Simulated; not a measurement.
**Zr: density, localisation and related maps**

The calculation's input:

```
crystal:
  lattice:
    - [3.232, 0.0, 0.0]
    - [-1.616, 2.798994105, 0.0]
    - [0.0, 0.0, 5.147]
  atoms:
    - { symbol: Zr, position: [0.6666666667, 0.3333333333, 0.75] }
    - { symbol: Zr, position: [0.3333333333, 0.6666666667, 0.25] }
hamiltonian:
  xc: pbesol
  pseudopotentials: { kind: paw_fr }
magnetization:
  noncollinear: true
  spin_orbit: true
kpoints:
  mp_grid: { grid: [7, 7, 4] }
  band_path:
    path:
      - [[0.0, 0.0, 0.0], [0.5, 0.0, 0.0], [0.3333333333, 0.3333333333, 0.0], [0.0, 0.0, 0.0], [0.0, 0.0, 0.5], [0.5, 0.0, 0.5], [0.3333333333, 0.3333333333, 0.5], [0.0, 0.0, 0.5]]
      - [[0.5, 0.0, 0.5], [0.5, 0.0, 0.0]]
      - [[0.3333333333, 0.3333333333, 0.0], [0.3333333333, 0.3333333333, 0.5]]
    npoints: 14
scf:
  occupations: { method: fermi_dirac, width: 0.05 }
  n_extra_bands: 6
output:
  forces: true
  stress: true
  eigenvalues: true
  fatbands: true
  write_density: true
  write_potential: true
  elf: true
  volumetric_format: npy
```

Run with:

```sh
dft run input.yaml --threads 2 --pin off --max-ram 5632MiB --backend cpu --events-out ev --progress --plain --runs-dir out
```

Below, planes, directions and counts refer to the conventional cell (a = 3.23 Å, b = 3.23 Å, c = 5.15 Å, α = 90.00°, β = 90.00°, γ = 120.00°).

Space group P6₃/mmc; computed pressure about −3 GPa in this cell.

Theory: Kohn-Sham DFT of a periodic cell, PBEsol, spin-orbit coupling, built-in PAW.

The density is the valence pseudo-density of a PAW calculation; it isn't the true density close to the nuclei.

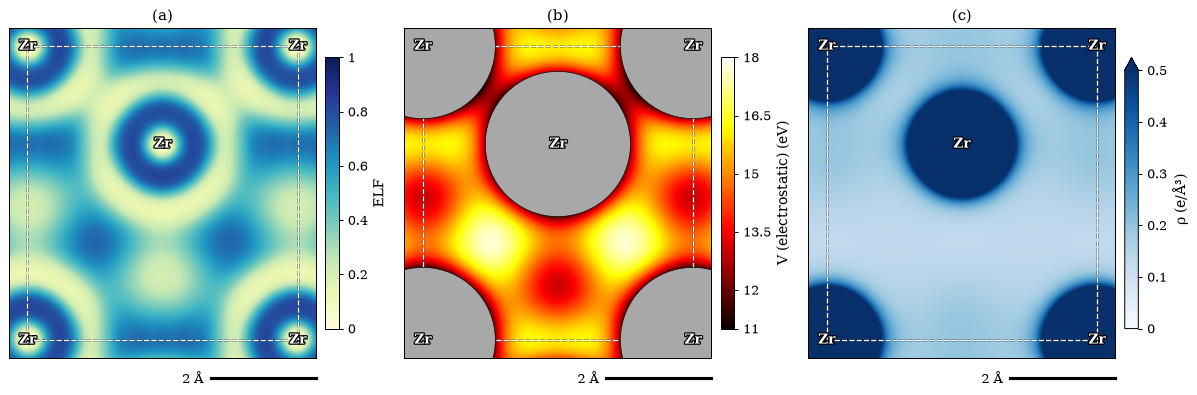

Figure 1. (a) ELF; (b) electrostatic potential energy of an electron; (c) valence pseudo-density on the (110) plane of the conventional cell. Grey discs cover the atomic cores in the potential map.

What does the map show?

- The section cuts through Zr sites.
- Zr–Zr (3.18 Å): ρ at the midpoint is about 0.17 e/Å³; the ELF is about 0.20 at the midpoint (no shared electron pair shows on this line).
- Between the atoms the lowest density in this plane is 0.13 e/Å³.
- The ELF has a maximum of about 0.75 in the space between the atoms, 2.3 Å from six Zr atoms, on no atom or two-centre bond.
- The features right at Zr lie inside the PAW spheres, where the map follows smoothed inner orbitals and isn't to be read closely.
- Outside the cores the potential energy rises away from the atoms and is highest about 2.3 Å from the nearest atoms; its zero is arbitrary.

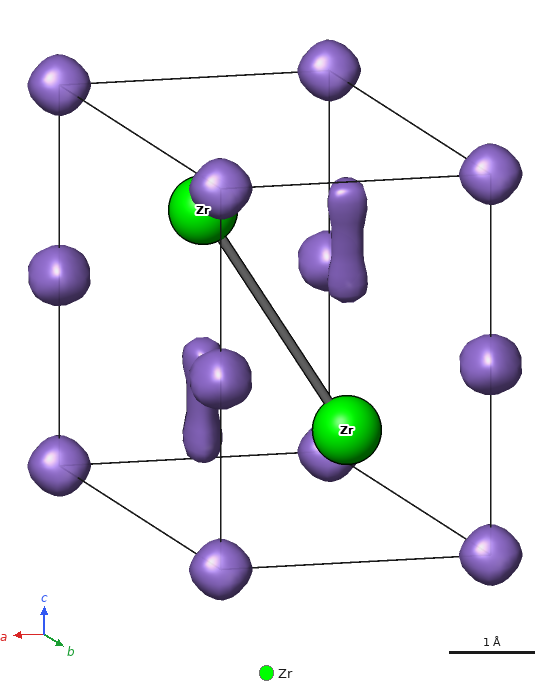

Figure 2. Isosurface of the ELF at 0.65 (purple), seen at an oblique angle. Only the valence region is drawn (cores and ρ < 0.01 e/Å³ removed). Sticks mark near contacts.

What do the ELF domains correspond to?

The surface consists of four pockets between the atoms, centred on no nucleus (multi-centre or interstitial), counted in one cell of 2 atoms. Any copies at cell faces, edges or corners count once. There are no localised bonds or lone pairs at this value. Along the contacts the grid gives the following. Zr–Zr (3.23 Å): the ELF is about 0.25 at the midpoint; no shared electron pair shows on this line.

Does the calculation make it a metal, or give it a gap?

It has no gap at the Fermi level at this level of theory.

Time and hardware: the PBEsol band structure with spin-orbit coupling behind this (2 atoms in its input) took 29 s of wall time on 2 threads of Intel Xeon at 2.5 GHz (Skylake/Cascade Lake), with a peak memory of 0.51 GiB. The host was shared, and the program was a development build.
